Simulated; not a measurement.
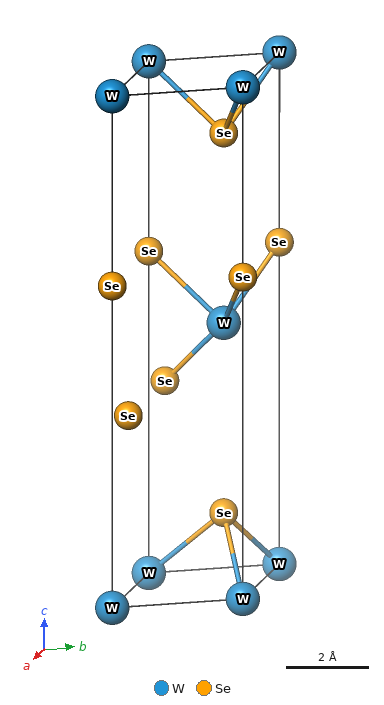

The crystal in a ball-and-stick representation, seen slightly off an axis. Thin lines show the unit cell, with boundary atoms drawn in all their periodic places.

The box has a = 3.29 Å, b = 3.29 Å, c = 12.97 Å, α = 90.00°, β = 90.00°, γ = 120.00°.

A stick is drawn for Se–W up to 3.19 Å (cut-off distances).

> Determine the stoichiometry.

WSe$_{2}$. The cell holds 2 W, 4 Se, counting shared atoms by their share.

> Describe the coordination of Se.

Each Se has three W in a trigonal pyramidal arrangement at about 2.3 to 2.9 Å.

> Describe the bonded network.

The contacts within bonding distance build WSe2 layers parallel to (001).

The model was built from a structure as deposited in the Crystallography Open Database. The cell was then strained or its atoms displaced on purpose. It went into a calculation with the program.

At this level of theory the run's own cell isn't at rest (forces up to 3.7 eV/Å), so its distances can differ from those at equilibrium, the more so the softer the solid.

Cost: the PBEsol single point behind this (6 atoms in its input) took 37 s (wall time) on 2 threads of Arm Neoverse V2, with a peak memory of 0.87 GiB. The command was `dft run input.yaml --threads 2 --pin off --max-ram 5120MiB --backend cpu --events-out ev --progress --plain --runs-dir out`. The host was shared, and the program was a development build.
